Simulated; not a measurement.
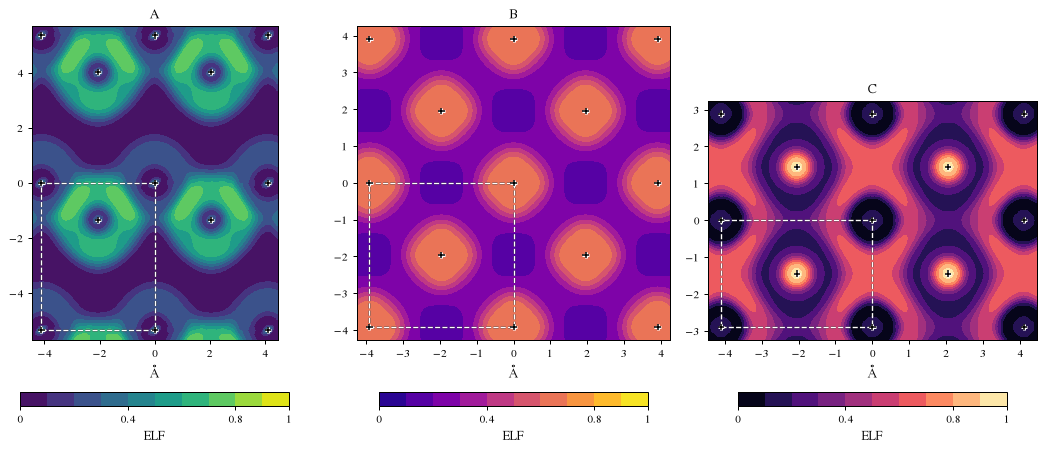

The electron localisation function of 3 systems, each on a plane through atoms (crosses mark nuclei in the plane).

The calculation used an electronic-structure code, DFT r2SCAN, scalar-relativistic, plane waves, PAW.

System 1: GaAs, the (100) plane of the conventional cell. Space group I-4m2.

```yaml
crystal:
  lattice:
    - [2.90652, -2.90652, 0.00000]
    - [2.90652, 2.90652, 0.00000]
    - [0.00000, 0.00000, 5.34800]
  atoms:
    - { symbol: Ga, position: [0.00000, 0.00000, 0.00000] }
    - { symbol: Ga, position: [0.50000, 0.50000, 0.50000] }
    - { symbol: As, position: [0.50000, 0.00000, 0.25000] }
    - { symbol: As, position: [0.00000, 0.50000, 0.75000] }
```

System 2: Pt, the (001) plane of the conventional cell. Space group Fm-3m; computed pressure about 5 GPa in this cell.

```
Pt
1.0
     3.91580    0.00000    0.00000
     0.00000    3.91580    0.00000
     0.00000    0.00000    3.91580
Pt
4
Direct
  0.00000 0.00000 0.00000
  0.50000 0.50000 0.00000
  0.50000 0.00000 0.50000
  0.00000 0.50000 0.50000
```

System 3: Al$_{2}$Cu, the (100) plane of the conventional cell. Space group P4/mmm; a cell that goes back to a database of computed crystals (as listed there, or changed since), not necessarily the ambient phase; computed pressure about −2 GPa in this cell; computed without spin polarisation.

### Which map belongs to which system?

Panel A is system 1, GaAs: the plane holds Ga and As. Ga–As (2.45 Å): the ELF peaks at about 0.80 between the atoms; a shared electron pair. Panel B is system 2, Pt: the plane holds Pt. Pt–Pt (2.77 Å): the ELF is about 0.30 at the midpoint: no localised pair shows between them. Panel C is system 3, Al$_{2}$Cu: the plane holds Al and Cu. Al–Cu (2.51 Å): the ELF peaks at about 0.65 between the atoms.

Run times: 3 timed runs behind this (r2SCAN single point) needed 14 to 49 s of wall time each, on one thread of various Intel Xeon processors. Launch command: `dft run input.yaml --threads 1 --pin off --max-ram 2560MiB --backend cpu --events-out ev --progress --plain --runs-dir out`. The hosts were shared with other jobs. The program was a development build.
